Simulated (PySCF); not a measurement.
## C: converge calculation

The run: converge calculation of C (Fd-3m, 2 atoms in the cell). Method and program: Kohn-Sham DFT of a periodic cell in Gaussian orbitals, PBE0, pob-dzvp-rev2 (all-electron), no spin polarisation (PySCF 2.14.0).

The structure derives from an entry of the Crystallography Open Database. It belongs to a series of runs on one base structure; here: auxiliary basis = 2.

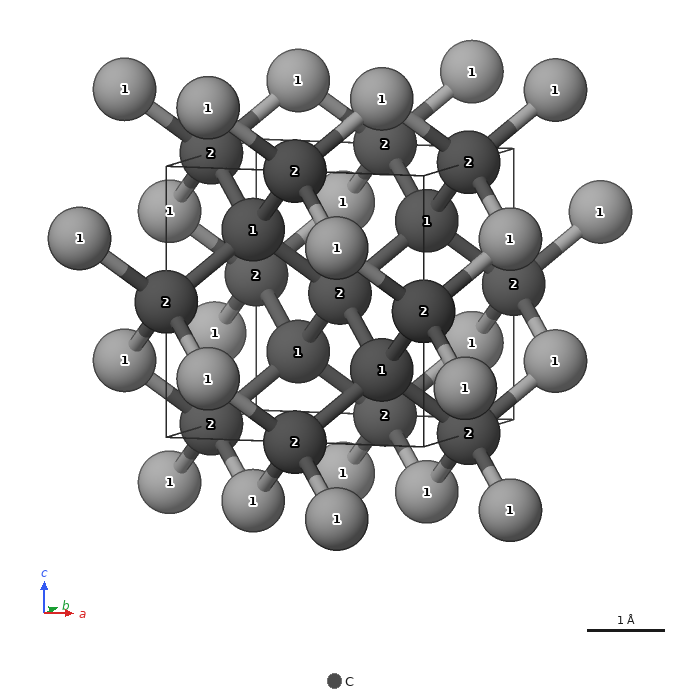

*The structure (ball-and-stick view of the cell 4 times as large as that of the calculation, set on its symmetry axes, seen slightly off an axis; neighbours outside the cell are drawn fainter; atoms are numbered from 1 in the order of the input). An atom can appear more than once, as a periodic image.*

Near neighbours in the periodic cell (some may lie outside the picture): C has 4 C at 1.54 Å.

Input:
```python
import json
import numpy as np
from pyscf.pbc import gto, scf, dft, df

cell = gto.Cell()
cell.basis = 'pob-dzvp-rev2'
cell.fromfile('C.xyz')
cell.exp_to_discard = 0.1
cell.precision = 1e-08
cell.max_memory = 2940  # MB
cell.verbose = 4
cell.build()

res = {}
kpts = cell.make_kpts([2, 2, 2])
mf = dft.KRKS(cell, kpts, xc='pbe0', exxdiv='ewald')
mf = mf.density_fit()
mf.with_df.auxbasis = df.aug_etb(cell, beta=2)
mf.with_df._cderi_to_save = 'cderi.h5'
mf.with_df.build(j_only=False)
mf = mf.smearing(sigma=0.00183747, method='fermi')  # hartree
mf.conv_tol = 1e-07
mf.max_cycle = 60

mf.kernel()
res.update(converged=bool(mf.converged), e_tot=mf.e_tot, nelec=cell.nelectron, nao=cell.nao, mesh=list(map(int, cell.mesh)), a=cell.lattice_vectors().tolist(), coords=cell.atom_coords().tolist(),
           mo_energy=[np.real(x).tolist() for x in mf.mo_energy], mo_occ=[np.real(x).tolist() for x in mf.mo_occ])
res.update(e_free=mf.e_free, e_zero=mf.e_zero)
res.update(kpts=cell.get_scaled_kpts(kpts).tolist())
res['parts'] = {k: float(np.real(v)) for k, v in mf.scf_summary.items() if np.isscalar(v)}
json.dump(res, open('results.json', 'w'))
if not mf.converged:
    raise SystemExit('SCF not converged')

print('levels (eV)')
for i, kp in enumerate(res['kpts'][:40]):
    print('k %7.4f %7.4f %7.4f  ' % tuple(kp), ' '.join('%.3f' % (x * 27.211386) for x in res['mo_energy'][i][:11]))

# Mulliken populations
dm, s = np.asarray(mf.make_rdm1()), np.asarray(mf.get_ovlp())
sites = cell.aoslice_by_atom()[:, 2:]
tot = np.einsum('kij,kji->i', dm, s).real / len(kpts)
res['mulliken'] = [cell.atom_charge(i) - tot[a0:a1].sum() for i, (a0, a1) in enumerate(sites)]
print('Mulliken charges', np.round(res['mulliken'], 5))
res['meta_lowdin'] = mf.mulliken_meta()[1].tolist()
res['done'] = True
json.dump(res, open('results.json', 'w'))
```

File C.xyz:
```
2
Lattice="0.0000000000 1.7833700000 1.7833700000 1.7833700000 0.0000000000 1.7833700000 1.7833700000 1.7833700000 0.0000000000" Properties=species:S:1:pos:R:3 pbc="T T T"
C      2.6750550000      2.6750550000      2.6750550000
C      1.7833700000      1.7833700000      1.7833700000
```

Launched with:
```bash
OMP_NUM_THREADS=2 python -u run.py > log
```

Log:
```
Discarded 0 diffused primitive functions, 0 contracted functions
ETB for C: l = 0, exps = 0.47094292 * 2^n , n = 0..12
ETB for C: l = 1, exps = 0.4452317481066434 * 2^n , n = 0..8
ETB for C: l = 2, exps = 0.42092428 * 2^n , n = 0..6
ETB for C: l = 3, exps = 0.6670701318450671 * 2^n , n = 0..2
ETB for C: l = 4, exps = 1.05715584 * 2^n , n = 0..0

******** <class 'pyscf.pbc.df.df.GDF'> ********
auxbasis = {'C': [[0, [np.float64(1928.98220032), 1]], [0, [np.float64(964.49110016), 1]], [0, [np.float64(482.24555008), 1]], [0, [np.float64(241.12277504), 1]], [0, [np.float64(120.56138752), 1]], [0, [np.float64(60.28069376), 1]], [0, [np.float64(30.14034688), 1]], [0, [np.float64(15.07017344), 1]], [0, [np.float64(7.53508672), 1]], [0, [np.float64(3.76754336), 1]], [0, [np.float64(1.88377168), 1]], [0, [np.float64(0.94188584), 1]], [0, [np.float64(0.47094292), 1]], [1, [np.float64(113.97932751530071), 1]], [1, [np.float64(56.989663757650355), 1]], [1, [np.float64(28.494831878825178), 1]], [1, [np.float64(14.247415939412589), 1]], [1, [np.float64(7.123707969706294), 1]], [1, [np.float64(3.561853984853147), 1]], [1, [np.float64(1.7809269924265736), 1]], [1, [np.float64(0.8904634962132868), 1]], [1, [np.float64(0.4452317481066434), 1]], [2, [np.float64(26.93915392), 1]], [2, [np.float64(13.46957696), 1]], [2, [np.float64(6.73478848), 1]], [2, [np.float64(3.36739424), 1]], [2, [np.float64(1.68369712), 1]], [2, [np.float64(0.84184856), 1]], [2, [np.float64(0.42092428), 1]], [3, [np.float64(2.6682805273802686), 1]], [3, [np.float64(1.3341402636901343), 1]], [3, [np.float64(0.6670701318450671), 1]], [4, [np.float64(1.05715584), 1]]]}
exp_to_discard = 0.1
len(kpts) = 8
Drop 0 primitive fitting functions
make aux basis, num shells = 66, num cGTOs = 210
auxcell.rcut 10.895638670787083

******** <class 'pyscf.pbc.df.rsdf_builder._RSGDFBuilder'> ********
mesh = [7 7 7] (343 PWs)
ke_cutoff = 7.820987783572838
omega = 0.34121249501821643
exclude_d_aux = True
exclude_dd_block = True
j2c_eig_always = False
has_long_range = True

******** <class 'pyscf.pbc.scf.smearing.SmearingKRKS'> ********
method = SmearingKRKS
initial guess = minao
damping factor = 0
level_shift factor = 0
DIIS = <class 'pyscf.scf.diis.CDIIS'>
diis_start_cycle = 1
diis_space = 8
diis_damp = 0
SCF conv_tol = 1e-07
SCF conv_tol_grad = None
SCF max_cycles = 60
direct_scf = True
direct_scf_tol = 1e-13

******** PBC SCF flags ********
N kpts = 8
Exchange divergence treatment (exxdiv) = ewald
    madelung (= occupied orbital energy shift) = 0.34011513662790605
    Total energy shift due to Ewald probe charge = -1/2 * Nelec*madelung = -2.04069081977
Smearing method = fermi
DF object = <pyscf.pbc.df.df.GDF object>
XC functionals = pbe0
small_rho_cutoff = 0
radial grids:
    Treutler-Ahlrichs [JCP 102, 346 (1995); DOI:10.1063/1.469408] (M4) radial grids

becke partition: Becke, JCP 88, 2547 (1988); DOI:10.1063/1.454033
pruning grids: <function nwchem_prune>
grids dens level: 3
symmetrized grids: False
atomic radii adjust function: <function treutler_atomic_radii_adjust>
Set gradient conv threshold to 0.000316228

******** <class 'pyscf.pbc.df.rsdf_builder._RSNucBuilder'> ********
mesh = [9 9 9] (729 PWs)
ke_cutoff = 13.903978281907268
omega = 0.4704335680132057
exclude_d_aux = False
exclude_dd_block = True
j2c_eig_always = False
has_long_range = True
tot grids = 27685
cell vol = 76.5510173  sum(weights) = 76.9065994
nelec by numeric integration = 12.007925614229194
init E= -76.8027317381752
    sigma = 0.00183747  Optimized mu = 0.581608194807  entropy = -0
nelec by numeric integration = 12.00389203581625
    Total E(T) = -75.9934224628598  Free energy = -75.9934224628598  E0 = -75.9934224628598
cycle= 1 E= -75.9934224628598  delta_E= 0.809  |g|= 0.272  |ddm|=    6
    sigma = 0.00183747  Optimized mu = 0.637570959995  entropy = -0
nelec by numeric integration = 12.004205831247631
    Total E(T) = -75.9961318900052  Free energy = -75.9961318900052  E0 = -75.9961318900052
cycle= 2 E= -75.9961318900052  delta_E= -0.00271  |g|= 0.0449  |ddm|= 0.655
    sigma = 0.00183747  Optimized mu = 0.62472422341  entropy = -0
nelec by numeric integration = 12.00417087833479
    Total E(T) = -75.996193468924  Free energy = -75.996193468924  E0 = -75.996193468924
cycle= 3 E= -75.996193468924  delta_E= -6.16e-05  |g|= 0.00214  |ddm|= 0.109
    sigma = 0.00183747  Optimized mu = 0.625075451385  entropy = -0
nelec by numeric integration = 12.004175505996255
    Total E(T) = -75.9961940466533  Free energy = -75.9961940466533  E0 = -75.9961940466533
cycle= 4 E= -75.9961940466533  delta_E= -5.78e-07  |g|= 0.000102  |ddm|= 0.00489
    sigma = 0.00183747  Optimized mu = 0.625056528454  entropy = -0
nelec by numeric integration = 12.004175819056403
    Total E(T) = -75.9961940487189  Free energy = -75.9961940487189  E0 = -75.9961940487189
cycle= 5 E= -75.9961940487189  delta_E= -2.07e-09  |g|= 3.9e-05  |ddm|= 0.00061
    sigma = 0.00183747  Optimized mu = 0.625054709605  entropy = -0
nelec by numeric integration = 12.004175826600942
    Total E(T) = -75.9961940487027  Free energy = -75.9961940487027  E0 = -75.9961940487027
Extra cycle  E= -75.9961940487027  delta_E= 1.63e-11  |g|= 4.69e-05  |ddm|= 7.73e-05
converged SCF energy = -75.9961940487027
levels (eV)
k  0.0000  0.0000  0.0000   -260.826 -260.806 -10.441 12.560 12.560 12.560 21.002 21.002 21.002 30.062 37.208
k -0.0000 -0.0000  0.5000   -260.824 -260.814 -4.138 -1.640 9.587 9.587 24.024 24.024 24.937 32.104 38.641
k  0.0000  0.5000 -0.0000   -260.824 -260.814 -4.138 -1.640 9.587 9.587 24.024 24.024 24.937 32.104 38.641
k  0.0000  0.5000  0.5000   -260.820 -260.820 -0.961 -0.961 5.883 5.883 20.055 20.055 33.100 33.100 39.927
k  0.5000  0.0000  0.0000   -260.824 -260.814 -4.138 -1.640 9.587 9.587 24.024 24.024 24.937 32.104 38.641
k  0.5000  0.0000  0.5000   -260.820 -260.820 -0.961 -0.961 5.883 5.883 20.055 20.055 33.100 33.100 39.927
k  0.5000  0.5000  0.0000   -260.820 -260.820 -0.961 -0.961 5.883 5.883 20.055 20.055 33.100 33.100 39.927
k  0.5000  0.5000  0.5000   -260.824 -260.814 -4.138 -1.640 9.587 9.587 24.024 24.024 24.937 32.104 38.641
Mulliken charges [-0.00014  0.00014]
 ** Mulliken pop on meta-lowdin orthogonal AOs **
 ** Mulliken pop  **
pop of  0 C 1s            1.99989
pop of  0 C 2s            0.92600
pop of  0 C 3s            0.00170
pop of  0 C 2px           1.01897
pop of  0 C 2py           1.01897
pop of  0 C 2pz           1.01897
pop of  0 C 3px           0.00377
pop of  0 C 3py           0.00377
pop of  0 C 3pz           0.00377
pop of  0 C 3dxy          0.00139
pop of  0 C 3dyz          0.00139
pop of  0 C 3dz^2         0.00001
pop of  0 C 3dxz          0.00139
pop of  0 C 3dx2-y2       0.00001
pop of  1 C 1s            1.99989
pop of  1 C 2s            0.92599
pop of  1 C 3s            0.00170
pop of  1 C 2px           1.01897
pop of  1 C 2py           1.01897
pop of  1 C 2pz           1.01897
pop of  1 C 3px           0.00377
pop of  1 C 3py           0.00377
pop of  1 C 3pz           0.00377
pop of  1 C 3dxy          0.00139
pop of  1 C 3dyz          0.00139
pop of  1 C 3dz^2         0.00001
pop of  1 C 3dxz          0.00139
pop of  1 C 3dx2-y2       0.00001
 ** Mulliken atomic charges  **
charge of    0C =     -0.00001
charge of    1C =      0.00001
```

Summary:

- outcome: converged
- space group (tolerance 0.01 Å): Fd-3m (227)
- electrons in bands: 12
- free energy: −2067.9618 eV
- total energy: −2067.9618 eV
- Fermi energy: 17.009 eV
- gap on the k-point mesh: 7.49 eV
- hardware: 2 threads of Arm Neoverse V2, 24 GiB of memory available, shared host
- wall time: 22 s (CPU time 40 s)
- peak memory: 0.56 GiB

Notes:

Points of doubt noted for this run: coarse mesh; mesh coarse for exact exchange. The mesh needn't hold the band edges, so the true gap of this method can differ. The k-point mesh may be coarse for a cell of this size, so the results may not be converged.
